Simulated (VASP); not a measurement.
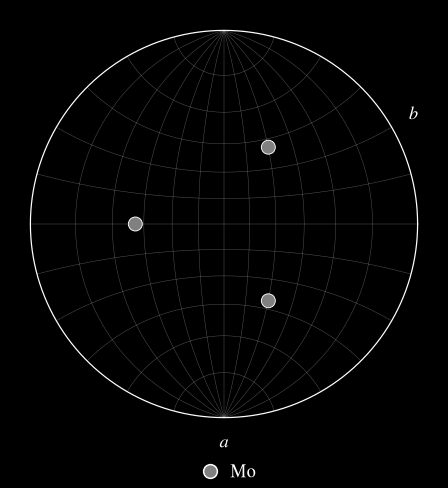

For MoSe2, a cell listed in the Materials Project, as set up for an electronic-structure calculation: directions from one selenium atom at (1/3, 2/3, 0.906) to its bonded neighbours, in stereographic projection down c (filled: above the plane of the page or in it, open: below). The drawing is computed from the coordinates (standard cell, symmetry found to 0.002 Å).

Neighbours are counted up to 3.24 Å for Mo.

```
CELL_PARAMETERS angstrom
3.32036 0.00000 0.00000
-1.66018 2.87552 0.00000
0.00000 0.00000 17.59125
ATOMIC_POSITIONS crystal
Mo 0.00000 0.00000 0.00000
Se 0.33333 0.66667 0.90599
Se 0.33333 0.66667 0.09401
```

**How many neighbours are there, and at what angles?**

3: 3 Mo at 2.53 Å. Angles between bonds: 82° (3×).

**What is the site's symmetry in the crystal?**

Point group 3m (C3v), order 6: one threefold axis, three mirror planes. In P-6m2, No. 187 this is Wyckoff position 2h.

Cost: the PBE single point behind this (3 atoms in its input) needed 4.7 min of wall time on one MPI rank of Intel Xeon Platinum 8375C (Ice Lake). Launch command: `mpirun -np 1 vasp_std > vasp.out`. The host was shared with other jobs, which can slow a run.
